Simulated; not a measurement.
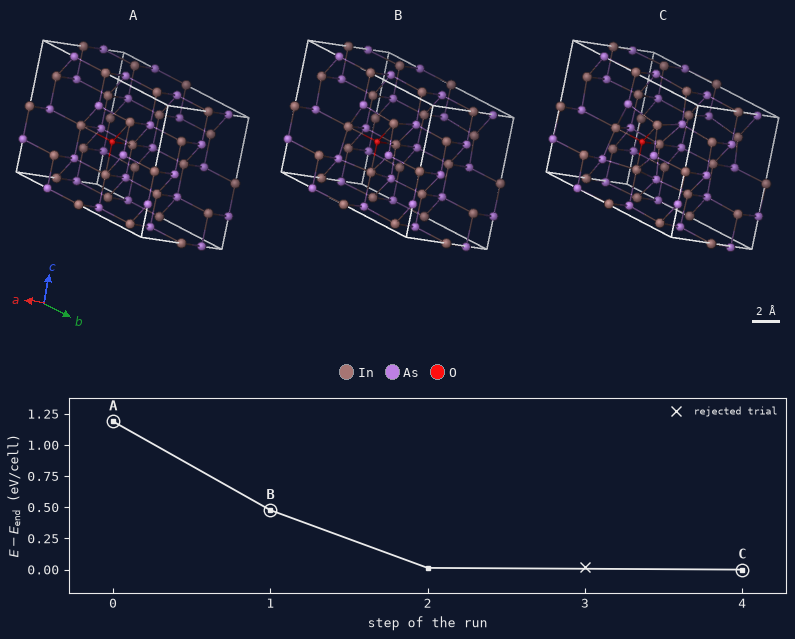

Frames of a relaxation of a defect cell of composition In16As16O, marked on the history of the run. Style: ball-and-stick. Shown: the cell of the calculation (origin shifted), from a free direction.

Case: O interstitial, charge +0, atoms relaxed at the host's cell.

These are results of DFT PBE, scalar-relativistic, plane waves, PAW, not measurements. Set-up: plane-wave cutoff 420 eV; k-point mesh 3 × 3 × 3; occupations gaussian; smearing width 0.1 eV; no spin polarisation; atoms relaxed in a fixed cell; force threshold 0.025 eV/Å; at most 45 steps.

Q: What happens along the run?

A: The largest moves, 0.41 Å, are those of In atoms. Largest moves by element: In 0.41 Å, As 0.16 Å. O stays in place. The lattice vectors keep their values. Some distances before and after: In–O 2.680 → 2.273 Å, As–In 2.680 → 2.927 Å, As–In 2.680 → 2.665 Å, As–In 2.680 → 2.685 Å. Among the angles between lasting bonds that change: In–As–In 109.5° → 87.6°, As–In–As 109.5° → 98.5°, As–In–As 109.5° → 117.8°. Over 3 accepted moves (4 points after the start) the energy falls by 1.189 eV per cell of the calculation. Largest force component: 0.54 eV/Å at the start, 0.0076 eV/Å at the end. The line search rejected the trial step at point 3 of the run, counted from 0. Cost: 73 s on 4 threads of AMD EPYC 9R45 96-Core Processor (Zen 5), with other jobs on the host, peak memory 4.3 GiB. From step 0 to 1: In atoms move most (0.19 Å), energy −0.712 eV per cell of the calculation. From step 1 to 4: In atoms move most (0.21 Å), energy −0.477 eV per cell of the calculation.

```csv
step,"E − E(0), meV/atom","largest force component, eV/Å",note
0,0.00,0.5380,
1,-21.56,0.4031,
2,-35.61,0.0446,
3,-35.39,0.1028,rejected
4,-36.03,0.0076,
```
